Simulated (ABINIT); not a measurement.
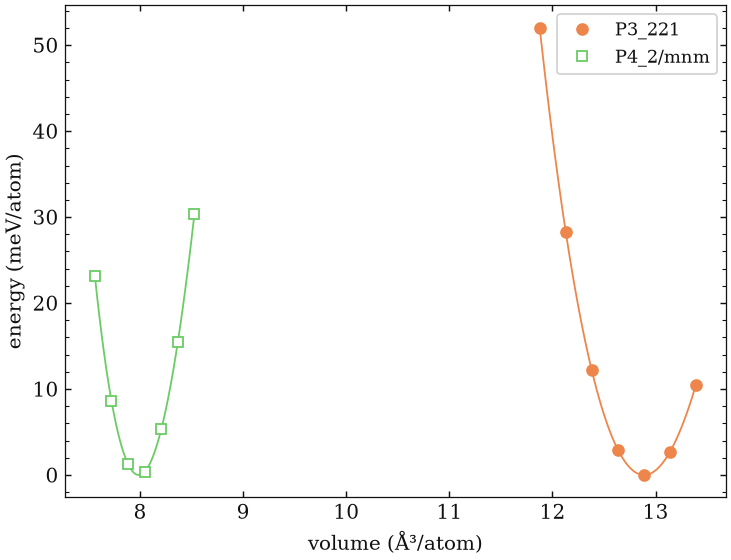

Energy against volume, with one curve for each structure, for SiO₂. Each energy curve has its own zero, so the curves don't rank the structures.

Settings that differ: P3_221: k mesh 6×6×5; P4_2/mnm: k mesh 6×6×10.

The fitted equilibrium volumes, smallest first, are P4_2/mnm 7.987, P3_221 12.888 Å³/atom. The fitted bulk moduli, smallest first, are P3_221 182.6, P4_2/mnm 298.3 GPa.

Calculation (ABINIT 10.8.3): plane-wave DFT, no spin polarisation; energies at scaled volumes of the given cell, shape and fractions fixed, counted from the fit's minimum, third-order Birch-Murnaghan fit. Level: PBE.

```
       setting             value
   occupations       Fermi–Dirac
smearing width           0.05 eV
    potentials  JTH PAW PBE v2.0
   wave cutoff          625.9 eV
```

Keep in mind: pressures at fixed basis lie under the slope of the energies; the atomic fractions, and in a volume scan the shape, are frozen while scaling, which makes layered, chain and framework solids too stiff.

Cost: of two timed runs behind this (PBE equation of state; inputs of 6 to 9 atoms), the shorter needed 9.8 min of wall time and the longer 16 min, on one thread of Intel Xeon Platinum 8375C (Ice Lake) or Intel Xeon Platinum 8488C (Sapphire Rapids). Launch command: `abinit run.abi > log 2>&1`. The hosts were shared, so the times are rough.
